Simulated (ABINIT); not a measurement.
**Si: geometry relaxation (part 2 of 2)**

The same run, continued: Si (2 atoms in the cell); Kohn-Sham DFT of a periodic cell, LDA, PseudoDojo NC SR LDA v0.4.1 standard, no spin polarisation (ABINIT 10.8.3); cutoff 435.38 eV, 6×6×6 k-mesh, fermi-dirac of 0.05 eV. The structure derives from a Materials Project entry.

Log, continued:
```
     iter   Etot(hartree)      deltaE(h)  residm     vres2
 ETOT  1  -8.5243628649551    -8.524E+00 1.376E-02 2.231E-01
 ETOT  2  -8.5244076330542    -4.477E-05 1.316E-07 1.113E-02
 ETOT  3  -8.5244093116183    -1.679E-06 2.320E-07 1.195E-04
 ETOT  4  -8.5244093223898    -1.077E-08 3.918E-07 1.181E-07
 ETOT  5  -8.5244093223999    -1.016E-11 2.066E-08 2.822E-10
 ETOT  6  -8.5244093224001    -1.936E-13 6.240E-08 2.929E-12
 ETOT  7  -8.5244093224001     6.928E-14 1.134E-08 1.447E-14

 At SCF step    7       vres2   =  1.45E-14 < tolvrs=  1.00E-12 =>converged.

 Cartesian components of stress tensor (hartree/bohr^3)
  sigma(1 1)= -2.25290903E-06  sigma(3 2)=  0.00000000E+00
  sigma(2 2)= -2.25290903E-06  sigma(3 1)=  0.00000000E+00
  sigma(3 3)= -2.25290903E-06  sigma(2 1)=  0.00000000E+00

--- !ResultsGS
iteration_state: {dtset: 1, itime: 3, icycle: 1, }
comment   : Summary of ground state results
lattice_vectors:
- [  0.0000000,   5.0969800,   5.0969800, ]
- [  5.0969800,   0.0000000,   5.0969800, ]
- [  5.0969800,   5.0969800,   0.0000000, ]
lattice_lengths: [   7.20822,    7.20822,    7.20822, ]
lattice_angles: [ 60.000,  60.000,  60.000, ] # degrees, (23, 13, 12)
lattice_volume:   2.6483098E+02
convergence: {deltae:  6.928E-14, res2:  1.447E-14, residm:  1.134E-08, diffor: null, }
etotal    :  -8.52440932E+00
entropy   :   0.00000000E+00
fermie    :   1.89039613E-01
cartesian_stress_tensor: # hartree/bohr^3
- [ -2.25290903E-06,   0.00000000E+00,   0.00000000E+00, ]
- [  0.00000000E+00,  -2.25290903E-06,   0.00000000E+00, ]
- [  0.00000000E+00,   0.00000000E+00,  -2.25290903E-06, ]
pressure_GPa:   6.6283E-02
xred      :
- [  5.0000E-01,   5.0000E-01,   5.0000E-01, Si]
- [  7.5000E-01,   7.5000E-01,   7.5000E-01, Si]
cartesian_forces: # hartree/bohr
- [ -0.00000000E+00,  -0.00000000E+00,  -0.00000000E+00, ]
- [ -0.00000000E+00,  -0.00000000E+00,  -0.00000000E+00, ]
force_length_stats: {min:   0.00000000E+00, max:   0.00000000E+00, mean:   0.00000000E+00, }
...

 Integrated electronic density in atomic spheres:
 ------------------------------------------------
 Atom  Sphere_radius  Integrated_density
    1        2.00000          1.83289526
    2        2.00000          1.79927509

---OUTPUT-----------------------------------------------------------------------

 Cartesian coordinates (xcart) [bohr]
  5.09698002078176E+00  5.09698002078176E+00  5.09698002078176E+00
  7.64547003117263E+00  7.64547003117263E+00  7.64547003117263E+00
 Reduced coordinates (xred)
  5.00000000000000E-01  5.00000000000000E-01  5.00000000000000E-01
  7.50000000000000E-01  7.50000000000000E-01  7.50000000000000E-01
 Cartesian forces (fcart) [Ha/bohr]; max,rms= 0.00000E+00 0.00000E+00 (free atoms)
 -0.00000000000000E+00 -0.00000000000000E+00 -0.00000000000000E+00
 -0.00000000000000E+00 -0.00000000000000E+00 -0.00000000000000E+00
 Gradient of E wrt nuclear positions in reduced coordinates (gred)
  0.00000000000000E+00  0.00000000000000E+00  0.00000000000000E+00
  0.00000000000000E+00  0.00000000000000E+00  0.00000000000000E+00
 Scale of Primitive Cell (acell) [bohr]
  7.20821827253426E+00  7.20821827253426E+00  7.20821827253426E+00
 Real space primitive translations (rprimd) [bohr]
  0.00000000000000E+00  5.09698002078176E+00  5.09698002078176E+00
  5.09698002078176E+00  0.00000000000000E+00  5.09698002078176E+00
  5.09698002078176E+00  5.09698002078176E+00  0.00000000000000E+00
 Unitary Cell Volume (ucvol) [Bohr^3]=  2.64830981068514E+02
 Angles (23,13,12)= [degrees]
  6.00000000000000E+01  6.00000000000000E+01  6.00000000000000E+01
 Lengths [Bohr]
  7.20821827253426E+00  7.20821827253426E+00  7.20821827253426E+00
 Stress tensor in cartesian coordinates (strten) [Ha/bohr^3]
 -2.25290903304752E-06  0.00000000000000E+00  0.00000000000000E+00
  0.00000000000000E+00 -2.25290903304773E-06  0.00000000000000E+00
  0.00000000000000E+00  0.00000000000000E+00 -2.25290903304773E-06
 Total energy (etotal) [Ha]= -8.52440932240007E+00

 Difference of energy with previous step (new-old):
           Absolute (Ha)=-1.57218E-04
           Relative     =-1.84435E-05

--- Iteration: ( 4/50) Internal Cycle: (1/1)
--------------------------------------------------------------------------------

---SELF-CONSISTENT-FIELD CONVERGENCE--------------------------------------------

--- !BeginCycle
iteration_state: {dtset: 1, itime: 4, icycle: 1, }
solver: {iscf: 7, nstep: 80, nline: 4, wfoptalg: 0, }
tolerances: {tolvrs: 1.00E-12, }
...

     iter   Etot(hartree)      deltaE(h)  residm     vres2
 ETOT  1  -8.5244094684492    -8.524E+00 2.927E-08 2.804E-04
 ETOT  2  -8.5244095249312    -5.648E-08 2.854E-08 1.388E-05
 ETOT  3  -8.5244095270220    -2.091E-09 4.775E-09 1.523E-07
 ETOT  4  -8.5244095270359    -1.388E-11 1.994E-08 1.461E-10
 ETOT  5  -8.5244095270359     2.665E-14 3.048E-09 3.024E-13

 At SCF step    5       vres2   =  3.02E-13 < tolvrs=  1.00E-12 =>converged.

 Cartesian components of stress tensor (hartree/bohr^3)
  sigma(1 1)=  5.42132847E-08  sigma(3 2)=  0.00000000E+00
  sigma(2 2)=  5.42132847E-08  sigma(3 1)=  0.00000000E+00
  sigma(3 3)=  5.42132847E-08  sigma(2 1)=  0.00000000E+00

--- !ResultsGS
iteration_state: {dtset: 1, itime: 4, icycle: 1, }
comment   : Summary of ground state results
lattice_vectors:
- [  0.0000000,   5.0981746,   5.0981746, ]
- [  5.0981746,   0.0000000,   5.0981746, ]
- [  5.0981746,   5.0981746,   0.0000000, ]
lattice_lengths: [   7.20991,    7.20991,    7.20991, ]
lattice_angles: [ 60.000,  60.000,  60.000, ] # degrees, (23, 13, 12)
lattice_volume:   2.6501722E+02
convergence: {deltae:  2.665E-14, res2:  3.024E-13, residm:  3.048E-09, diffor: null, }
etotal    :  -8.52440953E+00
entropy   :   0.00000000E+00
fermie    :   1.88823927E-01
cartesian_stress_tensor: # hartree/bohr^3
- [  5.42132847E-08,   0.00000000E+00,   0.00000000E+00, ]
- [  0.00000000E+00,   5.42132847E-08,   0.00000000E+00, ]
- [  0.00000000E+00,   0.00000000E+00,   5.42132847E-08, ]
pressure_GPa:  -1.5950E-03
xred      :
- [  5.0000E-01,   5.0000E-01,   5.0000E-01, Si]
- [  7.5000E-01,   7.5000E-01,   7.5000E-01, Si]
cartesian_forces: # hartree/bohr
- [ -0.00000000E+00,  -0.00000000E+00,  -0.00000000E+00, ]
- [ -0.00000000E+00,  -0.00000000E+00,  -0.00000000E+00, ]
force_length_stats: {min:   0.00000000E+00, max:   0.00000000E+00, mean:   0.00000000E+00, }
...

 Integrated electronic density in atomic spheres:
 ------------------------------------------------
 Atom  Sphere_radius  Integrated_density
    1        2.00000          1.83349469
    2        2.00000          1.79987483

---OUTPUT-----------------------------------------------------------------------

 Cartesian coordinates (xcart) [bohr]
  5.09817455881298E+00  5.09817455881298E+00  5.09817455881298E+00
  7.64726183821947E+00  7.64726183821947E+00  7.64726183821947E+00
 Reduced coordinates (xred)
  5.00000000000000E-01  5.00000000000000E-01  5.00000000000000E-01
  7.50000000000000E-01  7.50000000000000E-01  7.50000000000000E-01
 Cartesian forces (fcart) [Ha/bohr]; max,rms= 0.00000E+00 0.00000E+00 (free atoms)
 -0.00000000000000E+00 -0.00000000000000E+00 -0.00000000000000E+00
 -0.00000000000000E+00 -0.00000000000000E+00 -0.00000000000000E+00
 Gradient of E wrt nuclear positions in reduced coordinates (gred)
  0.00000000000000E+00  0.00000000000000E+00  0.00000000000000E+00
  0.00000000000000E+00  0.00000000000000E+00  0.00000000000000E+00
 Scale of Primitive Cell (acell) [bohr]
  7.20990760441879E+00  7.20990760441879E+00  7.20990760441879E+00
 Real space primitive translations (rprimd) [bohr]
  0.00000000000000E+00  5.09817455881298E+00  5.09817455881298E+00
  5.09817455881298E+00  0.00000000000000E+00  5.09817455881298E+00
  5.09817455881298E+00  5.09817455881298E+00  0.00000000000000E+00
 Unitary Cell Volume (ucvol) [Bohr^3]=  2.65017223602596E+02
 Angles (23,13,12)= [degrees]
  6.00000000000000E+01  6.00000000000000E+01  6.00000000000000E+01
 Lengths [Bohr]
  7.20990760441879E+00  7.20990760441879E+00  7.20990760441879E+00
 Stress tensor in cartesian coordinates (strten) [Ha/bohr^3]
  5.42132847271021E-08  0.00000000000000E+00  0.00000000000000E+00
  0.00000000000000E+00  5.42132847262348E-08  0.00000000000000E+00
  0.00000000000000E+00  0.00000000000000E+00  5.42132847262348E-08
 Total energy (etotal) [Ha]= -8.52440952703586E+00

 Difference of energy with previous step (new-old):
           Absolute (Ha)=-2.04636E-07
           Relative     =-2.40059E-08

 At Broyd/MD step   4, gradients are converged :
  max grad (force/stress) = 5.4213E-06 < tolmxf= 2.0000E-05 ha/bohr (free atoms)

================================================================================

 ----iterations are completed or convergence reached----

 Mean square residual over all n,k,spin=   23.894E-12; max=  30.484E-10
 reduced coordinates (array xred) for    2 atoms
       0.500000000000      0.500000000000      0.500000000000
       0.750000000000      0.750000000000      0.750000000000
 rms dE/dt=  0.0000E+00; max dE/dt=  0.0000E+00; dE/dt below (all hartree)
    1       0.000000000000      0.000000000000      0.000000000000
    2       0.000000000000      0.000000000000      0.000000000000

 cartesian coordinates (angstrom) at end:
    1      2.69783779189904     2.69783779189904     2.69783779189904
    2      4.04675668784856     4.04675668784856     4.04675668784856

 cartesian forces (hartree/bohr) at end:
    1     -0.00000000000000    -0.00000000000000    -0.00000000000000
    2     -0.00000000000000    -0.00000000000000    -0.00000000000000
 frms,max,avg= 0.0000000E+00 0.0000000E+00   0.000E+00  0.000E+00  0.000E+00 h/b

 cartesian forces (eV/Angstrom) at end:
    1     -0.00000000000000    -0.00000000000000    -0.00000000000000
    2     -0.00000000000000    -0.00000000000000    -0.00000000000000
 frms,max,avg= 0.0000000E+00 0.0000000E+00   0.000E+00  0.000E+00  0.000E+00 e/A
 length scales=  7.209907604419  7.209907604419  7.209907604419 bohr
              =  3.815318794386  3.815318794386  3.815318794386 angstroms
 Fermi (or HOMO) energy (hartree) =   0.18882   Average Vxc (hartree)=  -0.34962
 Eigenvalues (hartree) for nkpt=  16  k points:
 kpt#   1, nband=  8, wtk=  0.00463, kpt=  0.0000  0.0000  0.0000 (reduced coord)
  -0.26530    0.17923    0.17923    0.17923    0.27258    0.27258    0.27258    0.30384
      occupation numbers for kpt#   1
   2.00000    1.98925    1.98925    1.98925    0.00000    0.00000    0.00000    0.00000
 prteigrs : prtvol=0 or 1, do not print more k-points.

--- !EnergyTerms
iteration_state     : {dtset: 1, itime: 4, icycle: 1, }
comment             : Components of total free energy in Hartree
kinetic             :  3.10699476988146E+00
hartree             :  5.41587882705776E-01
xc                  : -3.11094131227100E+00
Ewald energy        : -8.45290483014932E+00
psp_core            :  4.02693197894788E-01
local_psp           : -2.32919014305663E+00
non_local_psp       :  1.31735469682615E+00
internal            : -8.52440573816879E+00
'-kT*entropy'       : -3.78886707425630E-06
total_energy        : -8.52440952703586E+00
total_energy_eV     : -2.31961000159093E+02
band_energy         : -7.33252473606678E-02
...

 Cartesian components of stress tensor (hartree/bohr^3)
  sigma(1 1)=  5.42132847E-08  sigma(3 2)=  0.00000000E+00
  sigma(2 2)=  5.42132847E-08  sigma(3 1)=  0.00000000E+00
  sigma(3 3)=  5.42132847E-08  sigma(2 1)=  0.00000000E+00

-Cartesian components of stress tensor (GPa)         [Pressure= -1.5950E-03 GPa]
- sigma(1 1)=  1.59500990E-03  sigma(3 2)=  0.00000000E+00
- sigma(2 2)=  1.59500990E-03  sigma(3 1)=  0.00000000E+00
- sigma(3 3)=  1.59500990E-03  sigma(2 1)=  0.00000000E+00

== END DATASET(S) ==============================================================
================================================================================

 -outvars: echo values of variables after computation  --------
            acell      7.2099076044E+00  7.2099076044E+00  7.2099076044E+00 Bohr
           etotal     -8.5244095270E+00
            fcart     -0.0000000000E+00 -0.0000000000E+00 -0.0000000000E+00
                      -0.0000000000E+00 -0.0000000000E+00 -0.0000000000E+00
            rprim      0.0000000000E+00  7.0710678119E-01  7.0710678119E-01
                       7.0710678119E-01  0.0000000000E+00  7.0710678119E-01
                       7.0710678119E-01  7.0710678119E-01  0.0000000000E+00
           strten      5.4213284727E-08  5.4213284726E-08  5.4213284726E-08
                       0.0000000000E+00  0.0000000000E+00  0.0000000000E+00
           xangst      2.6978377919E+00  2.6978377919E+00  2.6978377919E+00
                       4.0467566878E+00  4.0467566878E+00  4.0467566878E+00
             xred      5.0000000000E-01  5.0000000000E-01  5.0000000000E-01
                       7.5000000000E-01  7.5000000000E-01  7.5000000000E-01
 Calculation completed.
```

Trajectory as extended XYZ (Å, eV, eV/Å), 4 frames, from step=0 to step=3:
```
2
Lattice="0.0000 2.7219 2.7219 2.7219 0.0000 2.7219 2.7219 2.7219 0.0000" Properties=species:S:1:pos:R:3:forces:R:3 step=0 energy=-231.95280
Si    2.7219    2.7219    2.7219    0.0000   0.0000   0.0000
Si    4.0828    4.0828    4.0828    0.0000   0.0000   0.0000
2
Lattice="0.0000 2.7151 2.7151 2.7151 0.0000 2.7151 2.7151 2.7151 0.0000" Properties=species:S:1:pos:R:3:forces:R:3 step=1 energy=-231.95672
Si    2.7151    2.7151    2.7151    0.0000   0.0000   0.0000
Si    4.0727    4.0727    4.0727    0.0000   0.0000   0.0000
2
Lattice="0.0000 2.6972 2.6972 2.6972 0.0000 2.6972 2.6972 2.6972 0.0000" Properties=species:S:1:pos:R:3:forces:R:3 step=2 energy=-231.96099
Si    2.6972    2.6972    2.6972    0.0000   0.0000   0.0000
Si    4.0458    4.0458    4.0458    0.0000   0.0000   0.0000
2
Lattice="0.0000 2.6978 2.6978 2.6978 0.0000 2.6978 2.6978 2.6978 0.0000" Properties=species:S:1:pos:R:3:forces:R:3 step=3 energy=-231.96100
Si    2.6978    2.6978    2.6978    0.0000   0.0000   0.0000
Si    4.0468    4.0468    4.0468    0.0000   0.0000   0.0000
```

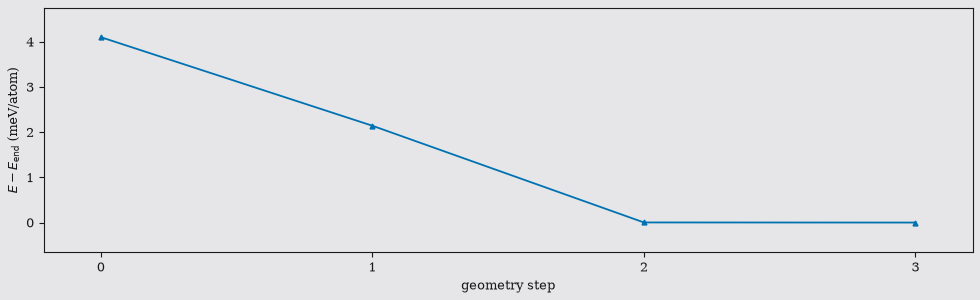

Fig. 1: Progress of the relaxation, step by step (steps are counted from 0).

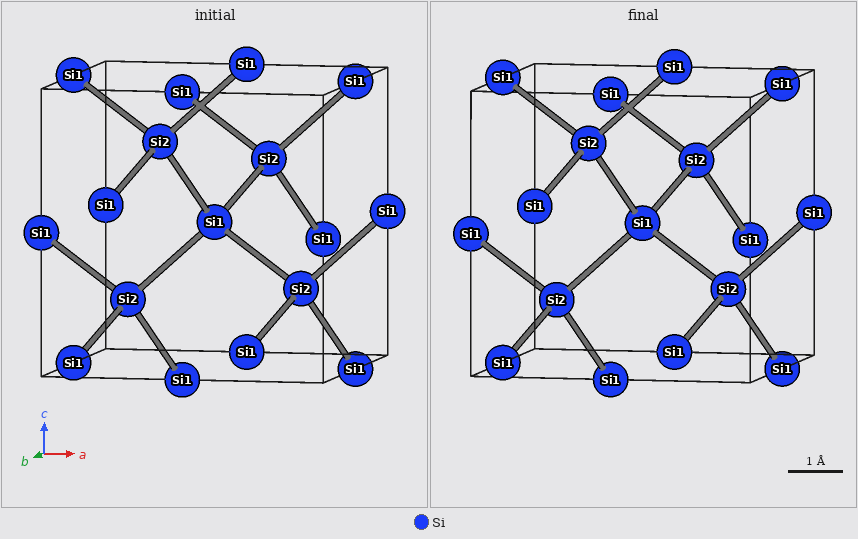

Fig. 2: Before (left) and after (right) the relaxation, at one scale (ball-and-stick view of the cell 4 times as large as that of the calculation, set on its symmetry axes, seen at an oblique angle). Over 3 geometry steps the energy falls by 4.1 meV per atom. All forces vanish by symmetry, so only the cell relaxes. The atoms keep their places relative to the cell (all moves are under 0.005 Å). Cell: a = b = c 5.444 → 5.396 Å (−0.9 %). Volume −2.6 %. Distances before and after: Si1–Si2 2.357 → 2.336 Å. The space group stays Fd-3m (No. 227). (Atoms are counted from 1 in the order of the input.)

The run was set up as follows.

Input file:
```
# Pseudopotentials
pp_dirpath "./"
pseudos "Si.upf"

# Structure
acell 7.2740828278 7.2740828278 7.2740828278
rprim
     0.0000000000     0.7071067812     0.7071067812
     0.7071067812     0.0000000000     0.7071067812
     0.7071067812     0.7071067812     0.0000000000
ntypat 1
znucl 14
natom 2
typat 1 1
chkprim 0
chksymtnons 0
tolsym 1.0e-6
xred
            1/2            1/2            1/2
            3/4            3/4            3/4

# Plane-wave basis
ecut 16.0
ecutsm 0.5

# k points
kptopt 1
ngkpt 6 6 6
nshiftk 1
shiftk 0.0 0.0 0.0

# Exchange and correlation
ixc 7

# Bands and occupations
nband 8
occopt 3
tsmear 0.05 eV

# SCF cycle
nstep 80
tolvrs 1.0e-12

# Output
iomode 3
prteig 0
prtebands 0
prtwf 0
prtden 0

# Relaxation
ionmov 2
optcell 2
ntime 50
tolmxf 2.0e-5
dilatmx 1.08
```

Launched with:
```bash
abinit run.abi > log 2>&1
```

Results in brief:

```json
{"quantity": "outcome", "value": "converged"}
{"quantity": "space group (tolerance 0.01 Å)", "value": "Fd-3m (227)"}
{"quantity": "electrons treated", "value": "8"}
{"quantity": "free energy", "value": "−231.9610 eV"}
{"quantity": "Fermi energy", "value": "5.138 eV"}
{"quantity": "gap on the k-point mesh", "value": "0.58 eV"}
{"quantity": "pressure", "value": "0.00 GPa"}
{"quantity": "final volume", "value": "39.27 Å³"}
{"quantity": "largest force (length of the vector) at the end", "value": "under 0.001 eV/Å"}
{"quantity": "final cell", "value": "a = 3.815 Å, b = 3.815 Å, c = 3.815 Å, α = 60.00°, β = 60.00°, γ = 60.00°"}
{"quantity": "hardware", "value": "1 thread of Arm Neoverse V2, 24 GiB of memory available, shared host"}
```
